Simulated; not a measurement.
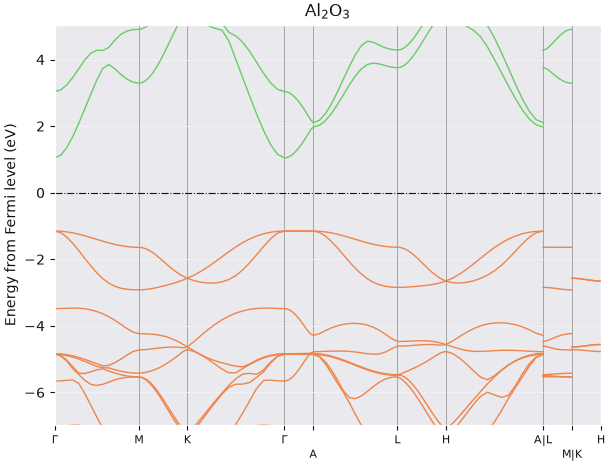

Band structure. Energies are counted from the Fermi level.

Q: What lattice type does the k path imply?

A: A hexagonal (primitive) lattice: the path Γ–M–K–Γ–A–L–H–A|L–M|K–H runs through the special points of its Brillouin zone.

System: Al₂O₃, space group P-3m1 (No. 164), 5 atoms in the cell; a = 3.017 Å, c = 7.575 Å (hexagonal axes).

Level of theory: LDA, built-in PAW, no spin polarisation, no spin-orbit coupling, 7×7×3 k mesh, 420 eV cutoff, Fermi-Dirac smearing of 0.05 eV.

Q: What does the band structure say about the gap?

A: A semiconductor. The gap along this path is 2.20 eV and direct: both edges lie at Γ.

Q: What are the direct gaps at Γ, A and M?

A: The direct gaps are 2.20 eV at Γ, 3.13 eV at A and 4.93 eV at M.

Q: How many bands meet at the valence-band top?

A: Two bands meet at the valence-band top at Γ: it is doubly degenerate (spin aside).

The PAW data sets were made with another functional. LDA, GGA and most meta-GGA functionals understate gaps. The cell is at −8 GPa in this functional. The usual form of Al2O3 is corundum.

Timing: the LDA band structure behind this (5 atoms in its input) took 1.9 s (wall time) on 2 threads of Intel Xeon 6975P-C (Granite Rapids), with a peak memory of 0.39 GiB. Launch command: `dft run input.yaml --threads 2 --pin off --max-ram 5632MiB --backend cpu --events-out ev --progress --plain --runs-dir out`. The host was shared, and the program was a development build.
